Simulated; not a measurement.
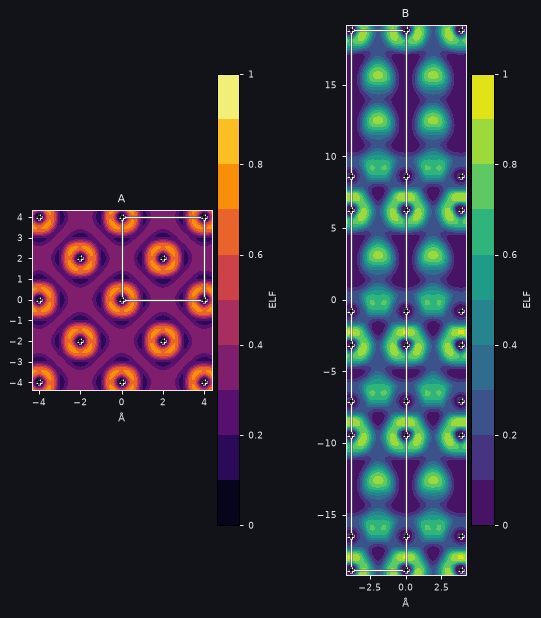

The ELF of 2 systems, each on a plane through atoms (crosses mark nuclei in the plane).

Theory: DFT PBEsol, scalar-relativistic, plane waves, PAW.

System 1: W, the (001) plane of the conventional cell. Space group Fm-3m.

```
W
1.0
     3.99799    0.00000    0.00000
     0.00000    3.99799    0.00000
     0.00000    0.00000    3.99799
W
4
Direct
  0.00000 0.00000 0.00000
  0.50000 0.50000 0.00000
  0.50000 0.00000 0.50000
  0.00000 0.50000 0.50000
```

System 2: GaP (interface cell), the (100) plane of the calculation cell. 

```cif
data_structure
_symmetry_space_group_name_H-M 'P 1'
_symmetry_Int_Tables_number 1
_cell_length_a 3.8456
_cell_length_b 3.8456
_cell_length_c 37.7048
_cell_angle_alpha 90.000
_cell_angle_beta 90.000
_cell_angle_gamma 120.000
_cell_volume 482.89
loop_
_atom_site_label
_atom_site_type_symbol
_atom_site_fract_x
_atom_site_fract_y
_atom_site_fract_z
_atom_site_occupancy
P1 P 0.66667 0.33333 0.05229 1
Ga1 Ga 0.33333 0.66667 0.03134 1
Ga2 Ga 0.66667 0.33333 0.11470 1
P2 P 0.00000 0.00000 0.13552 1
Ga3 Ga 0.00000 0.00000 0.19797 1
P3 P 0.66667 0.33333 0.30206 1
P4 P 0.33333 0.66667 0.21879 1
Ga4 Ga 0.33333 0.66667 0.28124 1
Ga5 Ga 0.66667 0.33333 0.36451 1
P5 P 0.00000 0.00000 0.38532 1
Ga6 Ga 0.00000 0.00000 0.44772 1
P6 P 0.33333 0.66667 0.46857 1
Ga7 Ga 0.66667 0.33333 0.94772 1
P7 P 0.33333 0.66667 0.96857 1
P8 P 0.66667 0.33333 0.88532 1
Ga8 Ga 0.00000 0.00000 0.86451 1
P9 P 0.00000 0.00000 0.80206 1
Ga9 Ga 0.66667 0.33333 0.69796 1
Ga10 Ga 0.33333 0.66667 0.78124 1
P10 P 0.33333 0.66667 0.71878 1
P11 P 0.66667 0.33333 0.63551 1
Ga11 Ga 0.00000 0.00000 0.61470 1
P12 P 0.00000 0.00000 0.55228 1
Ga12 Ga 0.33333 0.66667 0.53133 1
```

### Match each panel to its system.

Panel A is system 1, W: the plane holds W. W–W (2.83 Å): the ELF is about 0.35 at the midpoint. Panel B is system 2, GaP: the plane holds P and Ga. Ga–P (2.35 Å): the ELF peaks at about 0.90 in the valence shell of P, 0.7 Å from its nucleus, and is about 0.75 at the midpoint.

Of two timed runs behind this (PBEsol cell relaxation), the shorter took 9.3 s of wall time and the longer 4.9 min, on 1 to 2 threads of Intel Xeon Platinum 8259CL (Skylake/Cascade Lake) or Intel Xeon Platinum 8488C (Sapphire Rapids). Launch command of the longer: `dft run input.yaml --threads 2 --pin off --max-ram 5120MiB --backend cpu --events-out ev --progress --plain --runs-dir out`. The hosts were shared, so the times are rough. The program was a development build.
